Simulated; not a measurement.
Given this structure:

```
CELL_PARAMETERS angstrom
3.15928 0.00000 0.00000
-1.57964 2.73602 0.00000
0.00000 0.00000 32.30401
ATOMIC_POSITIONS crystal
S 0.66667 0.33333 0.45121
W 0.33333 0.66667 0.50000
S 0.66667 0.33333 0.54879
```

**Describe what this structure looks like.**

The stoichiometry is WS₂. With Z = 1, the cell contains 1 W, 2 S. The polyhedra are WS6 trigonal prisms; they share edges. About every S there are three W in a trigonal pyramidal arrangement at 2.41 Å. W is surrounded by six S in a trigonal prismatic arrangement at 2.41 Å. Some metal-metal contacts may not be counted. The contacts within bonding distance build WS2 layers parallel to (001).

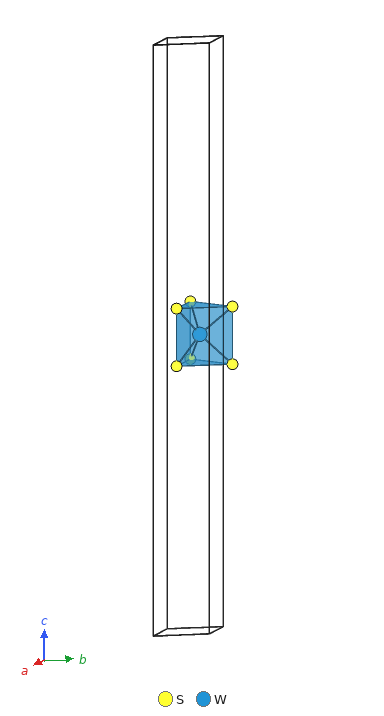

Structure drawing (polyhedral), viewed slightly off an axis. The simulation cell is outlined; an atom on or near a face, edge or corner is repeated at each equivalent position. Some neighbours outside the box are added.

Origin of the cell: a structure based on an entry of the Materials Project, from which a slab or single sheet was cut. Cell shown after relaxation with DFT PBE+D3(BJ), scalar-relativistic, plane waves, PAW.

Timing: the PBE+D3(BJ) cell relaxation behind this (3 atoms in its input) took 44 s of wall time on one thread (processor not recorded). The command was `dft run input.yaml --threads 1 --pin off --max-ram 3072MiB --backend cpu --events-out ev --progress --plain --runs-dir out`. The program was a development build.
